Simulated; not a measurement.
Input

```
crystal:
  lattice:
    - [0.0, 5.9597881066, -5.9597881066]
    - [5.9597881066, 5.9597881066, 0.0]
    - [5.9597881066, 0.0, -5.9597881066]
  atoms:
    - { symbol: Mg, position: [-0.0069345015, 0.0020345151, 0.5030578979] }
    - { symbol: In, position: [0.0023585947, 0.4965283412, 0.5051938014] }
    - { symbol: In, position: [0.4949189331, 0.0038950817, 0.5052161215] }
    - { symbol: In, position: [0.4949827532, 0.4964835699, 0.5052176363] }
    - { symbol: In, position: [0.0023010575, 0.0038993278, 0.9978566523] }
    - { symbol: In, position: [0.0023534898, 0.4964751806, 0.9978559085] }
    - { symbol: In, position: [0.4949247083, 0.0038541267, 0.9978826585] }
    - { symbol: In, position: [0.4986669244, 0.5002001894, 1.0014947172] }
    - { symbol: P, position: [0.1197434657, 0.1234466686, 0.1332674111] }
    - { symbol: P, position: [0.122218, 0.6256859648, 0.1269930899] }
    - { symbol: P, position: [0.6241069848, 0.1237431137, 0.1270173934] }
    - { symbol: P, position: [0.6241503555, 0.6256519371, 0.1270180534] }
    - { symbol: P, position: [0.1158929271, 0.1275902008, 0.6293015691] }
    - { symbol: P, position: [0.1229348006, 0.6290948149, 0.6261810517] }
    - { symbol: P, position: [0.6349431975, 0.1196493382, 0.6234104135] }
    - { symbol: P, position: [0.6241544197, 0.6256887083, 0.625042319] }
  host:
    lattice:
      - [0.0, 2.9798940533, 2.9798940533]
      - [2.9798940533, 0.0, 2.9798940533]
      - [2.9798940533, 2.9798940533, 0.0]
    atoms:
      - { symbol: In, position: [0.0, 0.0, 0.0] }
      - { symbol: P, position: [0.75, 0.75, 0.75] }
total_charge: -1
basis:
  ecutwfc: 420
  xc_grid: 2
kpoints:
  mp_grid: { grid: [3, 3, 3], shift: [0.0, 0.0, 0.0] }
hamiltonian:
  xc: pbe
scf:
  occupations: { method: gaussian, width: 0.02 }
output:
  forces: true
  stress: false
  eigenvalues: true
  charged_corrections:
    defect_position: [0.0, 0.0, 0.5]
    epsilon: [[15.0788, 0.0, 0.0], [0.0, 15.0788, 0.0], [0.0, 0.0, 15.0788]]
  write_density: true
  write_potential: true
  elf: true
  volumetric_format: npy
relax:
  adjacent_minimum: "off"
  f_tol: 0.025
  max_steps: 45
```

Command:

```sh
dft run input.yaml --threads 4 --pin off --max-ram 8192MiB --backend cpu --events-out ev --progress --plain --runs-dir out
```

The fields are those of the relaxed geometry.

The calculation used DFT PBE, scalar-relativistic, plane waves, PAW.

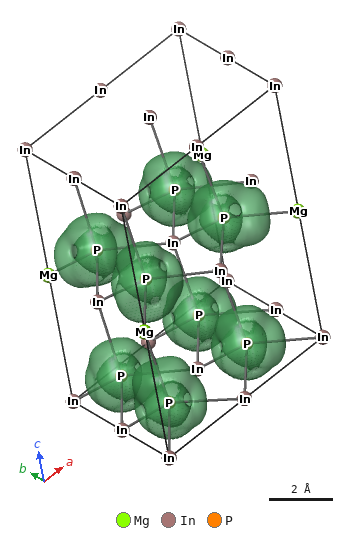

MgIn$_{7}$P$_{8}$ (cell charge −1, with a compensating background) (cell with a defect). Isosurface of the electron localisation function at 0.75 (green), seen slightly off an axis. Core shells and regions of very low density are left out. Sticks mark near contacts.

In a PAW calculation such maps are meaningful between the atoms, not at the nuclei.

### Identify the bonds, lone pairs and shells in this picture.

The ELF exceeds this value in eight regions wrapped around P (the valence shell of each), counted in one cell of 16 atoms. Any copies at cell faces, edges or corners count once.

Values along some short contacts:
Mg–P (2.53 Å): the ELF peaks at about 0.95 in the valence shell of P, 1.0 Å from its nucleus, and is about 0.90 at the midpoint. In–P (2.56 Å): the ELF peaks at about 0.90 in the valence shell of P, 0.9 Å from its nucleus, and is about 0.55 at the midpoint.

### Metal or insulator at this level of theory?

It is gapped, with a Kohn–Sham gap of 0.55 eV at the computed k-points, an upper bound to the gap of this method.

Timing: the PBE relaxation behind this (16 atoms in its input) needed 84 s (wall time) on 4 threads of Intel Xeon at 2.7 GHz, with a peak memory of 1.3 GiB. The machine was shared, and the program was a development build.
